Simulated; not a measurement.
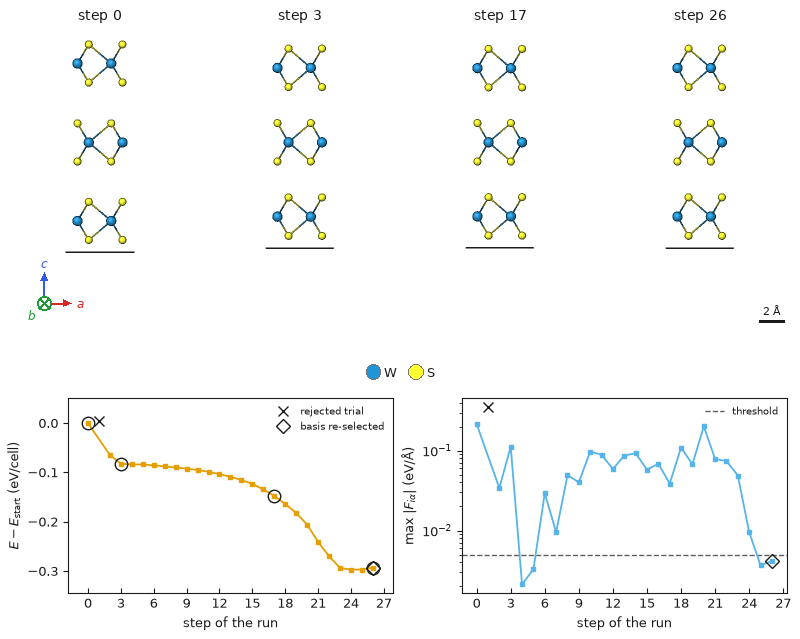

Frames of a relaxation of solid WS$_{2}$ (set up in P3m1), marked on the history of the run. The picture is a ball-and-stick view of the 2 × 2 repeat of the cell, outlined in the plane, without the vacuum, seen along the b axis.

These are results of an electronic-structure code, DFT PBE+D3(BJ), scalar-relativistic, plane waves, PAW, not measurements. (plane-wave cutoff 420 eV; k-point mesh 12 × 12 × 1; occupations gaussian; smearing width 0.02 eV; no spin polarisation; cell and atoms relaxed; force threshold 0.005 eV/Å; at most 80 steps)

**What happens along the run?**

An S atom moves most relative to the cell and the layer's centre: 0.38 Å along the normal (−c). By element the largest moves are S 0.38 Å, W 0.37 Å. In the plane the drawn cell goes a 6.366 → 6.309 Å (−0.9 %), b 6.366 → 6.309 Å (−0.9 %). Among the contacts that change: W–W 3.183 → 3.154 Å. Within 0.06 Å the space group is P-6m2 at the start and P-6m2 at the end; at a tighter tolerance it can be lower. The energy falls by 0.293 eV per cell of the calculation in 24 accepted moves (26 points after the start). The largest force component goes from 0.22 to 0.0042 eV/Å. The line search rejected the trial step at point 1 of the run, counted from 0. At 1 point the geometry stayed and the basis and grid were re-selected for the new cell (energy shift of 4.3 meV per cell of the calculation at most each time). The run took 100 s on 4 threads of Intel(R) Xeon(R) 6975P-C (Granite Rapids) (shared host), peak memory 0.77 GiB. Energy changes below include the shifts from bases selected anew. From step 0 to 3: W and S atoms move most (0.37 Å), energy −82.4 meV per cell of the calculation. From step 3 to 17: S atoms move most (0.03 Å), energy −65.3 meV per cell of the calculation. From step 17 to 26: W and S atoms move most (0.02 Å), energy −0.145 eV per cell of the calculation.

```csv
step,"E − E(0), meV/atom","largest force component, eV/Å",note
0,0.00,0.2152,
1,0.38,0.3555,rejected
2,-7.18,0.0340,
3,-9.15,0.1120,
4,-9.30,0.0021,
5,-9.31,0.0033,
6,-9.51,0.0292,
7,-9.75,0.0095,
8,-9.98,0.0492,
9,-10.27,0.0401,
10,-10.55,0.0975,
11,-10.97,0.0888,
12,-11.50,0.0587,
13,-12.08,0.0868,
14,-12.82,0.0928,
15,-13.68,0.0579,
16,-14.94,0.0683,
17,-16.40,0.0388,
18,-18.19,0.1088,
19,-20.23,0.0676,
20,-22.86,0.2013,
21,-26.77,0.0785,
22,-29.99,0.0741,
23,-32.63,0.0488,
24,-32.99,0.0095,
25,-33.00,0.0037,
26,-32.53,0.0042,"same geometry, new basis"
```
